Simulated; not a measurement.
**Single-point calculation of SiC (part 2 of 2)**

Continued. System: SiC (slab, 24 atoms in the cell). Method: DFT r2SCAN, scalar-relativistic, plane waves, PAW, no spin polarisation; cutoff 500 eV, 7×6×1 k-mesh, Gaussian smearing of 0.05 eV. The structure derives from an entry of the Crystallography Open Database. It belongs to a series of runs on one base structure; here: (2 1 0) slab cut from the bulk.

## Output, continued
```
  k-point 0: bands = ["-15.4435", "-14.7439", "-13.7213", "-12.4491", "-11.1758", "-11.0039", "-10.9844", "-10.6932", "-10.6697", "-10.2038", "-9.9547", "-9.2943", "-7.1810", "-6.6995", "-6.6872", "-6.5995", "-6.4143", "-6.3842", "-5.9664", "-5.6719", "-5.0512", "-5.0422", "-4.5836", "-4.4235", "-4.3494", "-4.1119", "-4.0603", "-3.4063", "-3.3627", "-3.0989", "-3.0780", "-2.9920", "-2.8690", "-2.7500", "-2.4289", "-2.3064", "-1.8560", "-1.5864", "-1.3873", "-1.1464", "-0.6607", "-0.3239", "-0.2282", "0.2728", "0.5082", "0.6822", "0.9138", "1.2338", "1.7562", "1.9167", "2.7284", "3.2453", "4.3463", "5.1044", "5.5553", "5.7729", "6.0258", "6.1510", "6.2774", "6.6474", "6.7958", "6.8715", "7.2177", "7.2881", "7.4923", "7.6602", "7.8513", "8.0453", "8.2378", "8.3756", "8.6374", "8.6895"]
  k-point 1: bands = ["-15.2944", "-14.5985", "-13.5842", "-12.3375", "-12.0434", "-11.4937", "-11.0807", "-10.7691", "-10.5123", "-10.2262", "-9.9858", "-9.3942", "-6.9577", "-6.8921", "-6.6746", "-6.5444", "-6.2154", "-6.1262", "-5.6480", "-5.5742", "-4.8534", "-4.6927", "-4.5363", "-4.4991", "-4.0793", "-3.9091", "-3.6973", "-3.5472", "-3.3352", "-3.1622", "-3.1193", "-2.9436", "-2.7738", "-2.4796", "-2.3956", "-2.1603", "-1.7382", "-1.5642", "-1.4339", "-1.1440", "-0.8166", "-0.4474", "-0.3800", "-0.0188", "0.4087", "0.5299", "0.8966", "1.1496", "1.8662", "1.9492", "2.7473", "3.4455", "4.2758", "4.6159", "4.7968", "5.3467", "5.6295", "5.9182", "6.2044", "6.6546", "6.7113", "6.8745", "7.0579", "7.4174", "7.4561", "7.6363", "7.7598", "7.9638", "8.0808", "8.2190", "8.3867", "8.5225"]
  k-point 2: bands = ["-14.8519", "-14.1694", "-13.2219", "-13.1304", "-12.5319", "-11.9951", "-11.5936", "-10.9325", "-10.5728", "-10.3425", "-10.0924", "-9.5981", "-7.2382", "-6.9104", "-6.7261", "-6.4344", "-5.9579", "-5.6328", "-5.0681", "-4.8368", "-4.6734", "-4.4189", "-4.1724", "-3.8438", "-3.6473", "-3.5702", "-3.4106", "-3.2527", "-3.0937", "-3.0021", "-2.9461", "-2.5707", "-2.5352", "-2.4315", "-2.2149", "-2.1232", "-1.9280", "-1.7291", "-1.4207", "-1.3007", "-1.1671", "-0.9099", "-0.7049", "-0.4364", "0.2441", "0.3340", "0.7421", "0.8943", "1.9096", "2.2372", "2.6568", "3.2611", "3.6609", "4.0765", "4.3137", "4.8086", "5.0254", "5.6731", "6.1559", "6.2399", "6.4558", "6.6130", "6.8454", "6.9763", "7.2512", "7.4129", "7.5711", "7.6523", "8.0343", "8.1053", "8.2247", "8.3684"]
  k-point 21: bands = ["-14.2239", "-13.5808", "-12.7108", "-12.4616", "-12.1448", "-12.0193", "-11.8365", "-11.6045", "-11.1140", "-10.9084", "-10.4718", "-9.6819", "-7.5822", "-7.4241", "-7.1475", "-7.0342", "-6.9033", "-6.5971", "-6.3559", "-5.9446", "-5.7574", "-5.2809", "-4.5651", "-4.2408", "-3.9167", "-3.5944", "-3.4444", "-3.1453", "-2.8385", "-2.5416", "-2.2462", "-2.0432", "-1.9113", "-1.7542", "-1.4958", "-1.3625", "-1.2274", "-1.1586", "-1.0919", "-1.0297", "-0.9370", "-0.7881", "-0.7205", "-0.4630", "0.5437", "0.6488", "0.9749", "1.3247", "1.8311", "1.8703", "2.5233", "4.4866", "5.8239", "6.0181", "6.1178", "6.3859", "6.5224", "6.6544", "6.9509", "7.1483", "7.3810", "7.4387", "7.6259", "7.7894", "7.9420", "8.1575", "8.2661", "8.4437", "8.5719", "8.6828", "8.8626", "8.9161"]
```

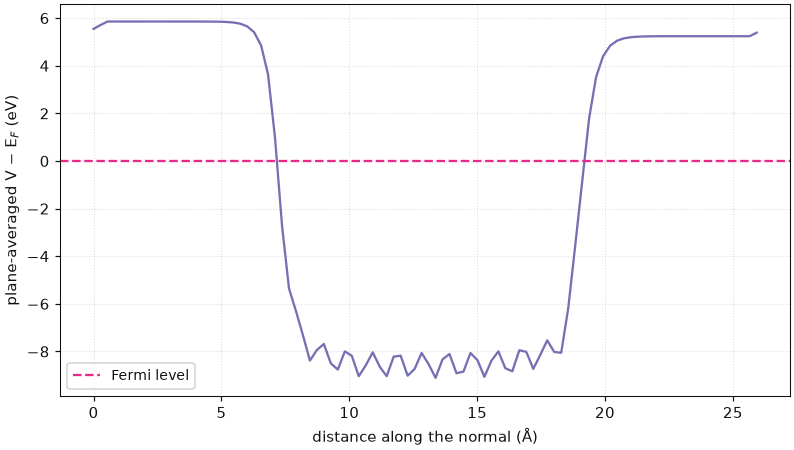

**Figure 1.** Plane average of the electrostatic potential energy of an electron across the cell, from the Fermi level. The vacuum level lies 5.24 eV above the Fermi level on the upper side and 5.86 eV on the lower.

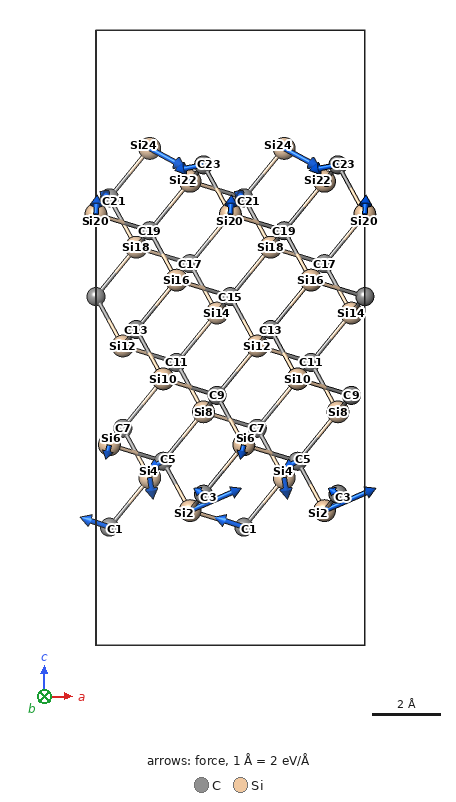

**Figure 2.** Forces on the atoms as blue arrows (ball-and-stick view of the 2 × 1 repeat of the cell, with the vacuum cut short, along the b axis; atoms are numbered from 1 in the order of the input); the smallest are left out. The largest act on Si2 (3.37 eV/Å); Si24 (2.60 eV/Å); C1 (1.90 eV/Å); C23 (1.86 eV/Å), among others. The geometry is not a stationary point of this energy.

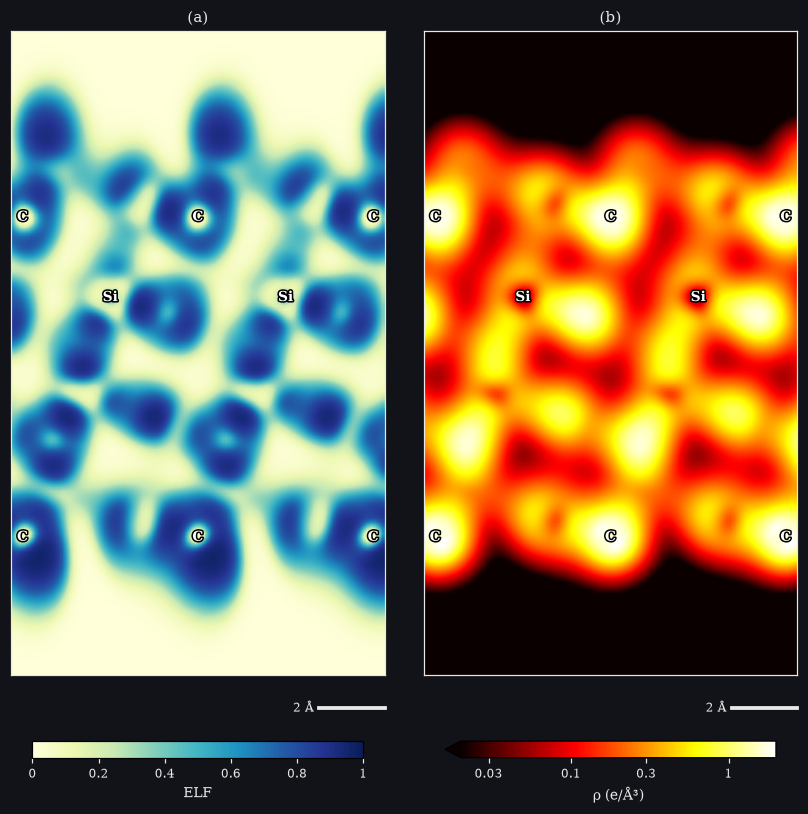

**Figure 3.** (a) ELF; (b) valence charge density (pseudo) on the (11̄0) plane of the calculation cell, a cut from vacuum to vacuum. Atoms in the plane: C and Si. The density dies away to nearly zero in the vacuum. Core electrons are frozen (PAW), so the fields are smoothed inside the atomic spheres.

This output came from the following input.

## Input
```yaml
crystal:
  lattice:
    - [4.3562899711, 0.0, 0.0]
    - [-2.1781449855, 4.8704802525, 0.0]
    - [0.0, 0.0, 26.2021045808]
  atoms:
    - { symbol: C, position: [0.1, 0.7, 0.2862365493] }
    - { symbol: Si, position: [0.7, 0.4, 0.3048246755] }
    - { symbol: C, position: [0.8, 0.1, 0.3234128016] }
    - { symbol: Si, position: [0.4, 0.8, 0.3420009278] }
    - { symbol: C, position: [0.5, 0.5, 0.3605890539] }
    - { symbol: Si, position: [0.1, 0.2, 0.37917718] }
    - { symbol: C, position: [0.2, 0.9, 0.3977653062] }
    - { symbol: Si, position: [0.8, 0.6, 0.4163534323] }
    - { symbol: C, position: [0.9, 0.3, 0.4349415585] }
    - { symbol: Si, position: [0.5, 0.0, 0.4535296846] }
    - { symbol: C, position: [0.6, 0.7, 0.4721178108] }
    - { symbol: Si, position: [0.2, 0.4, 0.4907059369] }
    - { symbol: C, position: [0.3, 0.1, 0.5092940631] }
    - { symbol: Si, position: [0.9, 0.8, 0.5278821892] }
    - { symbol: C, position: [0.0, 0.5, 0.5464703154] }
    - { symbol: Si, position: [0.6, 0.2, 0.5650584415] }
    - { symbol: C, position: [0.7, 0.9, 0.5836465677] }
    - { symbol: Si, position: [0.3, 0.6, 0.6022346938] }
    - { symbol: C, position: [0.4, 0.3, 0.62082282] }
    - { symbol: Si, position: [0.0, 0.0, 0.6394109461] }
    - { symbol: C, position: [0.1, 0.7, 0.6579990722] }
    - { symbol: Si, position: [0.7, 0.4, 0.6765871984] }
    - { symbol: C, position: [0.8, 0.1, 0.6951753245] }
    - { symbol: Si, position: [0.4, 0.8, 0.7137634507] }
basis:
  ecutwfc: 500
kpoints:
  mp_grid: { grid: [7, 6, 1] }
hamiltonian:
  xc: r2scan
scf:
  occupations: { method: gaussian, width: 0.05 }
output:
  forces: true
  stress: true
  eigenvalues: true
  write_density: true
  write_potential: true
  elf: true
  volumetric_format: npy
efield:
  axis: 3
  dipole_correction: true
  ramp_width: 0.04
```

Launch command:
```bash
dft run input.yaml --threads 2 --pin off --max-ram 5120MiB --backend cpu --events-out ev --progress --plain --runs-dir out
```

## Summary

```tsv
quantity	value
outcome	converged
electrons treated	96
free energy	−10683.2258 eV
work function, top face	5.24 eV
work function, bottom face	5.86 eV
Fermi energy	1.578 eV
gap on the k-point mesh	0.23 eV
work function (upper face)	5.24 eV
largest force (length of the vector)	3.368 eV/Å
hardware	2 threads of Arm Neoverse V1, 24 GiB of memory available, shared host
wall time	3.2 min (CPU time 6.4 min)
peak memory	2.1 GiB
```

The program warns: the exchange-correlation potential is rough where the density is thin.
